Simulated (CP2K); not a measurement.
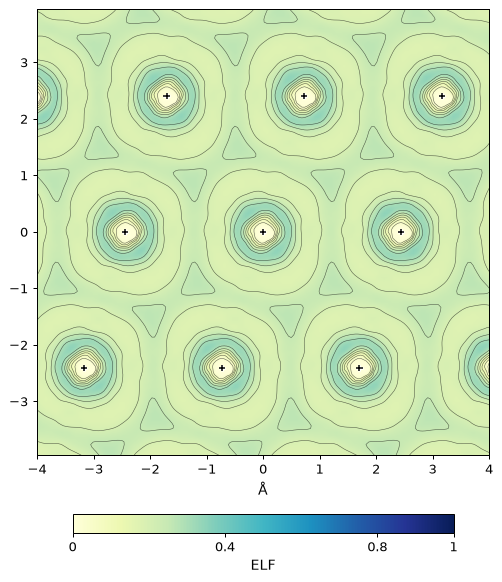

The electron localisation function on a plane through atoms (crosses mark nuclei in the plane).

All numbers below come from Kohn-Sham DFT of a periodic cell, PBEsol, GTH-PBE with UZH-TZVP basis in CP2K 2026.2.

Candidates:
A. TiW, a = 2.76 Å, b = 2.76 Å, c = 4.47 Å, α = 90.00°, β = 90.00°, γ = 109.49°. Space group P1; a structure from a database of computed crystals, not necessarily the ambient phase; changed on purpose from its base cell (atoms moved at random by about 0.05 A); not relaxed (largest force 0.6 eV/Å); computed pressure about −4 GPa in this cell.
B. NbPd₂, a = 2.84 Å, b = 3.94 Å, c = 8.44 Å, α = 90.00°, β = 90.00°, γ = 90.00°. Space group Immm; a cell that goes back to a database of computed crystals (as listed there, or changed since), not necessarily the ambient phase; computed pressure about −4 GPa in this cell.
C. Cu, a = 2.43 Å, b = 2.44 Å, c = 2.47 Å, α = 108.95°, β = 106.13°, γ = 111.83°. Space group P-1; a structure from a database of computed crystals, not necessarily the ambient phase; changed on purpose from its base cell (cell strained at random at fixed volume).

**Which candidate gave the map?**

Candidate C: Cu on the (101̄) plane of the conventional cell, which holds Cu. Cu–Cu (2.44 Å): the ELF is about 0.25 at the midpoint: no shared electron pair shows on this line.

Time and hardware: 3 timed runs behind this (PBEsol single point) needed 3.3 to 8.3 min of wall time each, on one thread of AMD EPYC 7R43 (Zen 3) or Arm Neoverse V1. Launch command of the longest: `OMP_NUM_THREADS=1 cp2k.psmp -i cu_scf.inp -o cu_scf.out`. The hosts were shared with other jobs, which can slow a run.
